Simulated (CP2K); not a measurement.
# NbH2 (Fm-3m) in CP2K: reference runs

Reference runs on NbH2: the cell as given and a disturbed copy.

All numbers are computed with CP2K 2026.2; they aren't measurements. Logs are shortened: lines on timing, memory, paths and dates and some standing lists are left out, and cuts for length are marked.

### Step 1. The crystal as given

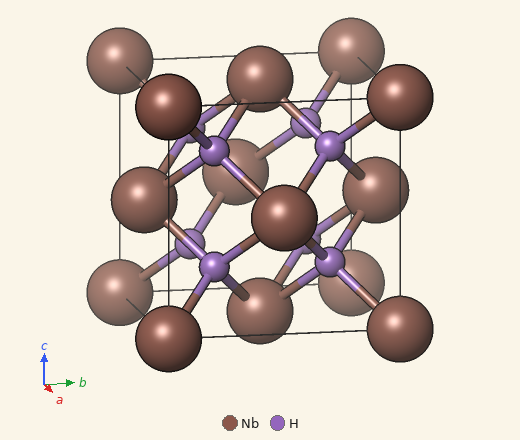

The structure, seen slightly off an axis (niobium brown, hydrogen purple).

### Step 2. Single point, PBE

nbh2_scf.inp

```
&GLOBAL
  PROJECT nbh2_scf
  RUN_TYPE ENERGY_FORCE
  PRINT_LEVEL LOW
&END GLOBAL
&FORCE_EVAL
  METHOD QS
  STRESS_TENSOR ANALYTICAL
  &DFT
    BASIS_SET_FILE_NAME BASIS_MOLOPT_UZH
    POTENTIAL_FILE_NAME POTENTIAL_UZH
    &MGRID
      CUTOFF 550
      REL_CUTOFF 60
      NGRIDS 5
    &END MGRID
    &QS
      METHOD GPW
      EPS_DEFAULT 1.0E-10
    &END QS
    &KPOINTS
      SCHEME MONKHORST-PACK 10 10 10
      GAMMA_CENTERED T
      SYMMETRY T
      SYMMETRY_BACKEND SPGLIB
    &END KPOINTS
    &SCF
      SCF_GUESS ATOMIC
      EPS_SCF 1.0E-6
      MAX_SCF 100
      ADDED_MOS 15
      CHOLESKY OFF
      EPS_EIGVAL 1.0E-7
      &DIAGONALIZATION ON
        ALGORITHM STANDARD
      &END DIAGONALIZATION
      &MIXING ON
        METHOD BROYDEN_MIXING
        ALPHA 0.4
        BETA 1.5
        NBUFFER 8
      &END MIXING
      &SMEAR ON
        METHOD FERMI_DIRAC
        ELECTRONIC_TEMPERATURE [K] 580.226
      &END SMEAR
    &END SCF
    &XC
      &XC_FUNCTIONAL
        &GGA_X_PBE
        &END GGA_X_PBE
        &GGA_C_PBE
        &END GGA_C_PBE
      &END XC_FUNCTIONAL
    &END XC
    &PRINT
      &KPOINTS ON
      &END KPOINTS
      &MULLIKEN ON
      &END MULLIKEN
      &MO ON
        ENERGIES T
        OCCUPATION_NUMBERS T
        &EACH
          QS_SCF 0
        &END EACH
        ADD_LAST NUMERIC
      &END MO
      &LOWDIN ON
      &END LOWDIN
      &HIRSHFELD ON
        SHAPE_FUNCTION DENSITY
      &END HIRSHFELD
    &END PRINT
  &END DFT
  &SUBSYS
    &CELL
      A 3.2265282426 0.0000000000 0.0000000000
      B 1.6132641213 2.7942554241 0.0000000000
      C 1.6132641213 0.9314184747 2.6344492783
      PERIODIC XYZ
    &END CELL
    &COORD
      SCALED
      Nb  0.0000000000 0.0000000000 0.0000000000
      H   0.7500000000 0.7500000000 0.7500000000
      H   0.2500000000 0.2500000000 0.2500000000
    &END COORD
    &KIND Nb
      BASIS_SET TZVP-MOLOPT-PBE-GTH-q13
      POTENTIAL GTH-PBE-q13
    &END KIND
    &KIND H
      BASIS_SET TZVP-MOLOPT-PBE-GTH-q1
      POTENTIAL GTH-PBE-q1
    &END KIND
    &PRINT
      &ATOMIC_COORDINATES ON
      &END ATOMIC_COORDINATES
      &CELL ON
      &END CELL
      &SYMMETRY ON
      &END SYMMETRY
    &END PRINT
  &END SUBSYS
  &PRINT
    &FORCES ON
    &END FORCES
    &STRESS_TENSOR ON
    &END STRESS_TENSOR
  &END PRINT
&END FORCE_EVAL
```

Potentials or basis: POTENTIAL_UZH Nb GTH-PBE-q13, H GTH-PBE-q1; TZVP-MOLOPT-PBE-GTH basis.

Started as:

```bash
$ OMP_NUM_THREADS=1 cp2k.psmp -i nbh2_scf.inp -o nbh2_scf.out
```

nbh2_scf.out:

```text

 CP2K| version string:                                       CP2K version 2026.2
 CP2K| Input file name                                              nbh2_scf.inp

 GLOBAL| Force Environment number                                              1
 GLOBAL| Basis set file name                                    BASIS_MOLOPT_UZH
 GLOBAL| Potential file name                                       POTENTIAL_UZH
 GLOBAL| MM Potential file name                                     MM_POTENTIAL
 GLOBAL| Coordinate file name                                      __STD_INPUT__
 GLOBAL| Method name                                                        CP2K
 GLOBAL| Project name                                                   nbh2_scf
 GLOBAL| Run type                                                   ENERGY_FORCE
 GLOBAL| FFT library                                                       FFTW3
[... 8 lines left out ...]
 GLOBAL| CPU model name                                                  UNKNOWN

 CELL| Volume [angstrom^3]:                                            23.751520
 CELL| Vector a [angstrom]:       3.227     0.000     0.000   |a| =     3.226528
 CELL| Vector b [angstrom]:       1.613     2.794     0.000   |b| =     3.226528
 CELL| Vector c [angstrom]:       1.613     0.931     2.634   |c| =     3.226528
 CELL| Angle (b,c), alpha [degree]:                                    60.000000
 CELL| Angle (a,c), beta  [degree]:                                    60.000000
 CELL| Angle (a,b), gamma [degree]:                                    60.000000
 CELL| Numerically orthorhombic:                                              NO
 CELL| Periodicity                                                           XYZ

 CELL_REF| Volume [angstrom^3]:                                        23.751520
 CELL_REF| Vector a [angstrom     3.227     0.000     0.000   |a| =     3.226528
 CELL_REF| Vector b [angstrom     1.613     2.794     0.000   |b| =     3.226528
 CELL_REF| Vector c [angstrom     1.613     0.931     2.634   |c| =     3.226528
 CELL_REF| Angle (b,c), alpha [degree]:                                60.000000
 CELL_REF| Angle (a,c), beta  [degree]:                                60.000000
 CELL_REF| Angle (a,b), gamma [degree]:                                60.000000
 CELL_REF| Numerically orthorhombic:                                          NO
 CELL_REF| Periodicity                                                       XYZ

[... 9 lines left out ...]

  Total number of            - Atomic kinds:                                   2
                             - Atoms:                                          3
                             - Shell sets:                                     3
                             - Shells:                                        19
                             - Primitive Cartesian functions:                 16
                             - Cartesian basis functions:                     53
                             - Spherical basis functions:                     47

  Maximum angular momentum of- Orbital basis functions:                        3
                             - Local part of the GTH pseudopotential:          2
                             - Non-local part of the GTH pseudopotential:      4

 MODULE QUICKSTEP: ATOMIC COORDINATES IN ANGSTROM

   Atom Kind Element         X             Y             Z       Z(eff)     Mass
      1    1 Nb   41      0.000000      0.000000      0.000000  13.0000  92.9064
      2    2 H     1      4.839792      2.794255      1.975837   1.0000   1.0079
      3    2 H     1      1.613264      0.931418      0.658612   1.0000   1.0079

 Crystal Symmetry Information
       International Symbol:                                               Fm-3m
       Point Group Symbol:                                                  m-3m
       Schoenflies Symbol:                                                  Oh^5
       Number of Symmetry Operations:                                         48

 SCF PARAMETERS         Density guess:                                    ATOMIC
                        --------------------------------------------------------
                        max_scf:                                             100
                        max_scf_history:                                       0
                        max_diis:                                              4
[... 5 lines left out ...]
                        --------------------------------------------------------
                        level_shift [a.u.]:                             0.000000
                        added MOs                                        15    0
                        --------------------------------------------------------
                        Mixing method:                            BROYDEN_MIXING
[... 23 lines left out ...]
 BRILLOUIN|     2           0.02400       -0.40000       -0.40000       -0.30000
 BRILLOUIN|     3           0.02400       -0.40000       -0.40000       -0.20000
 BRILLOUIN|     4           0.02400       -0.40000       -0.40000       -0.10000
 BRILLOUIN|     5           0.00600       -0.40000       -0.40000        0.00000
 BRILLOUIN|     6           0.02400       -0.40000       -0.40000        0.10000
[... 32 lines left out ...]
 BRILLOUIN|    39           0.00800       -0.20000       -0.20000       -0.20000
 BRILLOUIN|    40           0.02400       -0.20000       -0.20000       -0.10000
 [... further k-points ...]
 *******************************************************************************

 Extrapolation method: initial_guess

 Number of electrons:                                                         15
 Number of occupied orbitals:                                                  8
 Number of molecular orbitals:                                                23

 Number of orbital functions:                                                 47
 Number of independent orbital functions:                                     47

 SCF WAVEFUNCTION OPTIMIZATION

  Step     Update method      Time    Convergence         Total energy    Change
  ------------------------------------------------------------------------------
     1 NoMix/Diag. 0.40E+00    7.6     0.73838698       -58.1368341275 -5.81E+01
     2 Broy./Diag. 0.40E+00    5.9     0.15539790       -58.8399386878 -7.03E-01
     3 Broy./Diag. 0.40E+00    5.9     0.28478798       -58.3343310329  5.06E-01
     4 Broy./Diag. 0.40E+00    6.0     0.02206286       -57.7923391689  5.42E-01
     5 Broy./Diag. 0.40E+00    5.9     0.01275998       -57.8473101261 -5.50E-02
     6 Broy./Diag. 0.40E+00    7.0     0.00315120       -57.8181872515  2.91E-02
     7 Broy./Diag. 0.40E+00    5.9     0.00060200       -57.8176382624  5.49E-04
     8 Broy./Diag. 0.40E+00    5.9     0.00017533       -57.8145226999  3.12E-03
     9 Broy./Diag. 0.40E+00    5.9     0.00005328       -57.8147579940 -2.35E-04
    10 Broy./Diag. 0.40E+00    6.0     0.00002591       -57.8146775433  8.05E-05
    11 Broy./Diag. 0.40E+00    5.9     0.00000159       -57.8147291685 -5.16E-05
    12 Broy./Diag. 0.40E+00    5.9     0.00000333       -57.8147242102  4.96E-06
    13 Broy./Diag. 0.40E+00    5.9     0.00000006       -57.8147252151 -1.00E-06

  *** SCF run converged in    13 steps ***

  Electronic density on regular grids:        -15.0000000004       -0.0000000004
  Core density on regular grids:               14.9999999990       -0.0000000010
  Total charge density on r-space grids:       -0.0000000014
  Total charge density g-space grids:          -0.0000000014

  Overlap energy of the core charge distribution:               0.00000000000341
  Self energy of the core charge distribution:               -106.01668718722699
  Core Hamiltonian energy:                                     24.51841608773048
  Hartree energy:                                              31.27950013486733
  Exchange-correlation energy:                                 -7.59576784248144
  Electronic entropic energy:                                  -0.00018640795526
  Fermi energy:                                                 0.45650040165701

  Total energy:                                               -57.81472521507862
  Total energy (extrapolated to T->0):                        -57.81463201110099

 MO| EIGENVALUES AND OCCUPATION NUMBERS FOR K POINT 1
 MO|
 MO|  Index      Eigenvalue [a.u.]        Eigenvalue [eV]             Occupation
 MO|      1              -1.575876             -42.881760               2.000000
 MO|      2              -0.713400             -19.412590               2.000000
 MO|      3              -0.692575             -18.845912               2.000000
 MO|      4              -0.692575             -18.845911               2.000000
 MO|      5               0.144887               3.942581               2.000000
 MO|      6               0.266115               7.241345               2.000000
[... 392 lines left out ...]
 MO|     22               1.671684              45.488840               0.000000
 MO|     23               1.825296              49.668818               0.000000
 MO| Sum:                                                              14.000000
 MO| E(Fermi):            0.456500 a.u.         12.422008 eV

 [... the levels of further k-points ...]

 !-----------------------------------------------------------------------------!
                     Mulliken Population Analysis

 #  Atom  Element  Kind  Atomic population                           Net charge
       1     Nb       1         12.253929                              0.746071
       2     H        2          1.373035                             -0.373035
       3     H        2          1.373036                             -0.373036
 # Total charge                             15.000000                 -0.000000

 !-----------------------------------------------------------------------------!

 !-----------------------------------------------------------------------------!
                           Hirshfeld Charges

  #Atom  Element  Kind  Ref Charge     Population                    Net charge
      1       Nb     1      13.000         12.699                         0.301
      2       H      2       1.000          1.150                        -0.150
      3       H      2       1.000          1.150                        -0.150

  Total Charge                                                           -0.000
 !-----------------------------------------------------------------------------!

 LOWDIN POPULATION ANALYSIS

 #  Atom  Element  Kind  Atomic population                           Net charge
       1     Nb       1         13.125971                             -0.125971
       2     H        2          0.937015                              0.062985
       3     H        2          0.937015                              0.062985
 # Total charge                             15.000000                 -0.000000

 ENERGY| Total FORCE_EVAL ( QS ) energy [hartree]            -57.814725021576429

 FORCES| Atomic forces [hartree/bohr]
 FORCES|   Atom     x               y               z               |f|
 FORCES|      1  1.41368865E-13 -2.05692706E-14 -2.38118506E-13   2.77684486E-13
 FORCES|      2 -5.50557984E-10 -3.66112302E-10 -1.06691913E-10   6.69727912E-10
 FORCES|      3  5.50560433E-10  3.66103909E-10  1.06697681E-10   6.69726256E-10
 FORCES| Sum     1.43817875E-13 -2.89616245E-14 -2.32351186E-13
 FORCES| Total atomic force                                       2.74789793E-13

 STRESS| Analytical stress tensor [bar]
 STRESS|                        x                   y                   z
 STRESS|      x        1.15959814312E+04   9.39768733067E-03   1.12466523767E-02
 STRESS|      y        9.39768733067E-03   1.15959661092E+04   1.63175816996E-02
 STRESS|      z        1.12466523767E-02   1.63175816996E-02   1.15959213076E+04
 STRESS| 1/3 Trace                                             1.15959562826E+04
 STRESS| Determinant                                           1.55926420113E+12

 STRESS| Eigenvectors and eigenvalues of the analytical stress tensor [bar]
 STRESS|                        1                   2                   3
 STRESS| Eigenvalues   1.15959150425E+04   1.15959634254E+04   1.15959903800E+04
 STRESS|      x          -0.121346509841     -0.539304604323      0.833322007573
 STRESS|      y          -0.281792895108      0.823701899075      0.492044658266
 STRESS|      z           0.951770869914      0.175116319105      0.251925556399
```

Run time: 94 s. Hardware: 1 thread of Arm Neoverse V1, shared host; peak memory 0.31 GiB.

Results:

* Free energy: -1573.2187 eV
* Pressure: 1.2 GPa
* Band gap on the k mesh: none (metal or under the smearing width)
* Mulliken charges: Nb +0.75; H -0.37 e
* Hirshfeld charges: Nb +0.30; H -0.15 e

Caveat: Mulliken charges move with the basis; the basis of atomic orbitals isn't converged, which shifts pressures, moduli and gaps.

(Part 1 of 2 ends here.)
